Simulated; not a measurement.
Here is a crystal structure:

```cif
data_structure
_symmetry_space_group_name_H-M 'P 1'
_symmetry_Int_Tables_number 1
_cell_length_a 4.0389
_cell_length_b 4.0389
_cell_length_c 4.0389
_cell_angle_alpha 90.000
_cell_angle_beta 90.000
_cell_angle_gamma 90.000
_cell_volume 65.89
loop_
_atom_site_label
_atom_site_type_symbol
_atom_site_fract_x
_atom_site_fract_y
_atom_site_fract_z
_atom_site_occupancy
W1 W 0.00000 0.00000 0.00000 1
W2 W 0.00000 0.50000 0.50000 1
W3 W 0.50000 0.00000 0.50000 1
W4 W 0.50000 0.50000 0.00000 1
```

> What does this file describe?

The element is tungsten. The space group is Fm-3m (No. 225); the lattice is face-centred cubic. It belongs to the family called face-centred cubic (Cu type). The cell holds four atoms. About every W there are twelve W in a cuboctahedral arrangement at 2.86 Å. The bonds build a three-dimensional framework.

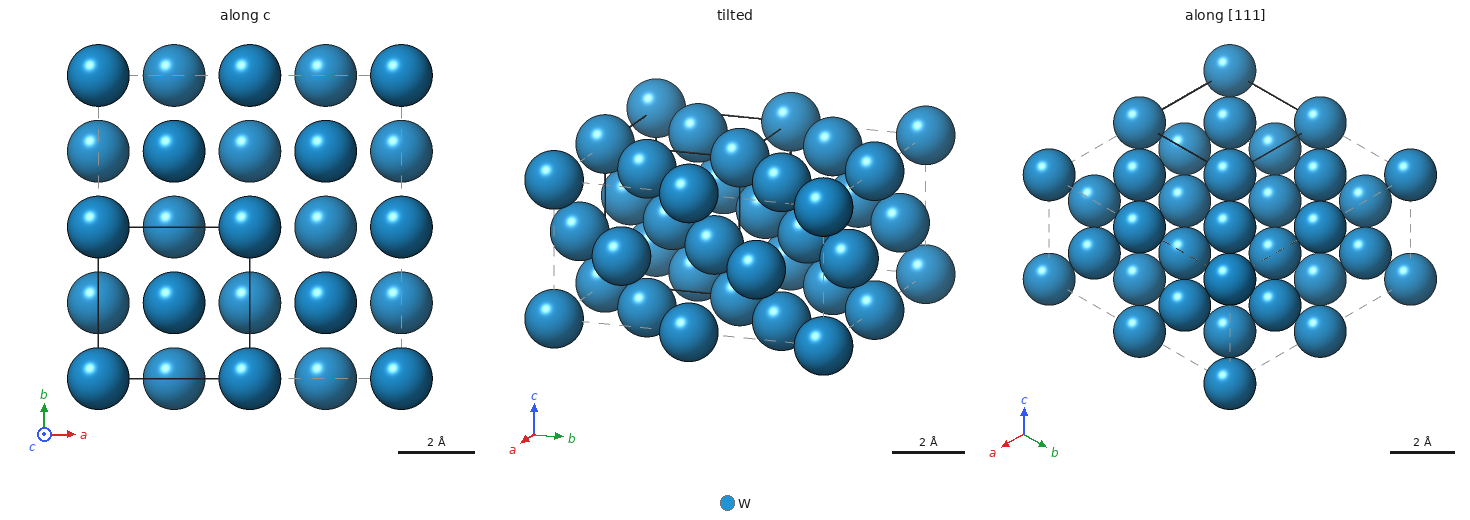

Structure drawing (spheres-only), viewed along the c axis, slightly off an axis and along [111]. The solid frame is a single conventional unit cell within a 2×2×1 block.

The cell started as a structure as deposited in the Crystallography Open Database. It is drawn as it came out of a relaxation with DFT PBE, scalar-relativistic, plane waves, PAW.

Timing: the PBE cell relaxation behind this took 8.3 s of wall time on one thread of Intel Xeon Platinum 8488C (Sapphire Rapids), with a peak memory of 0.41 GiB. Launch command: `dft run input.yaml --threads 1 --pin off --max-ram 3072MiB --backend cpu --events-out ev --progress --plain --runs-dir out`. The host was shared, and the program was a development build.
